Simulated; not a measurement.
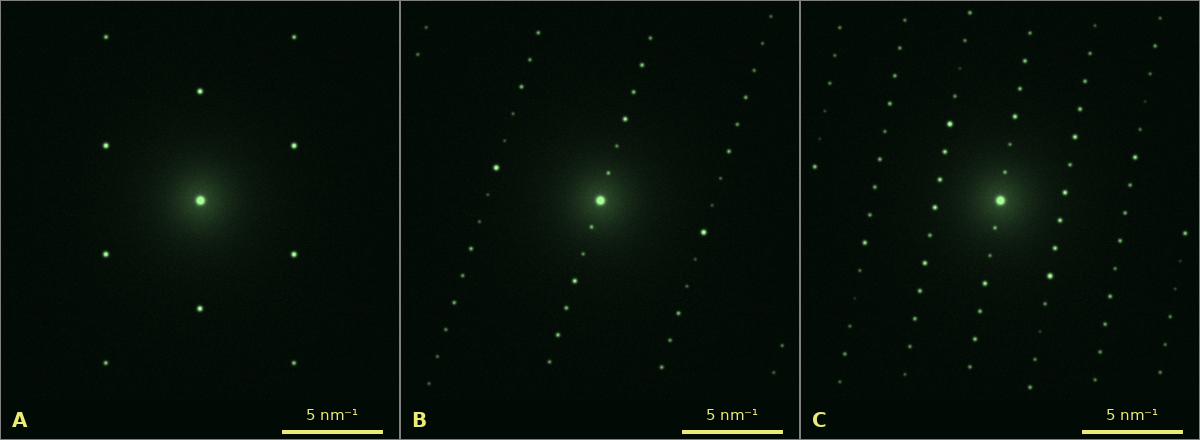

Computed electron diffraction patterns, 200 kV, single scattering only, B = 0.5 Å².

All three come from CrAgSe₂, space group R3m (No. 160), a = 3.682 Å, c = 21.230 Å (hexagonal axes). Structure: the input geometry of an electronic-structure calculation (not necessarily at equilibrium).

### Assign the zone axes [001], [100], [210] to A, B and C.

A is [001]: hexagonal net of 2 -1 0 at d = 1.84 Å and 1 1 0 at d = 1.84 Å, at 60.0°. B is [210]: rectangular net of 0 0 3 at d = 7.08 Å and 1 -2 0 at d = 1.84 Å, at 90.0°. C is [100]: oblique net of 0 0 3 at d = 7.08 Å and 0 -1 1 at d = 3.15 Å, at 81.5°.

Cost: the calculation behind this (8 atoms in its input) took 81 s (wall time) on 2 threads (processor not recorded). The program was a development build.
